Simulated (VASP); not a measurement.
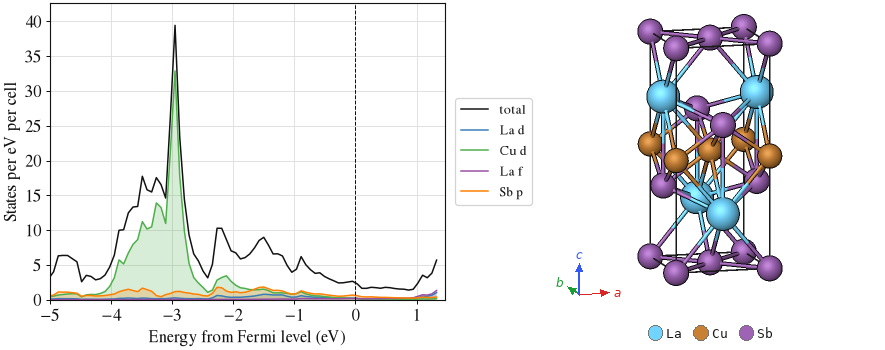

Density of states, beside the structure. Energies are counted from the Fermi level. The partial curves are projected inside the PAW spheres; the rest of the total lies in parts that aren't drawn and between the spheres.

Calculation on LaCuSb2, space group P4/nmm, 8 atoms in the cell; a = 4.340 Å, c = 10.211 Å (tetragonal axes).

VASP; PBE, VASP PAW PBE potentials, release 64 (La, Cu, Sb), no spin polarisation, no spin-orbit coupling, 8×8×4 k mesh in the self-consistent step, 520 eV cutoff, Methfessel-Paxton smearing of 0.1 eV.

Question: What is the density of states at the Fermi level?

Answer: It is a metal. The density of states at the Fermi level is about 2.2 per eV and cell (mean within 0.25 eV), or 0.27 per atom.

Question: Where is the tallest peak in the window, and which states make it?

Answer: The tallest peak in the window is at −3.0 eV; by projected weight it is Cu d almost alone (inside the spheres).

Question: What carries the states at the Fermi level?

Answer: By projected weight, the states within 0.3 eV of the Fermi level are Sb p (43 %), La d (16 %), Cu d (16 %) and La f (13 %).

The density of states was taken on a 12×12×6 mesh with the tetrahedron method. Spin-orbit coupling is left out, which matters for Sb. The cell was derived from a database entry in an earlier step, so it needn't be the measured one.

Run time: the VASP run behind this (8 atoms in its input) took 8.3 min of wall time on 2 MPI ranks of AMD EPYC 9R45 (Zen 5). Launch command: `mpirun -np 2 vasp_std > vasp.out`. The host was shared with other jobs, which can slow a run.
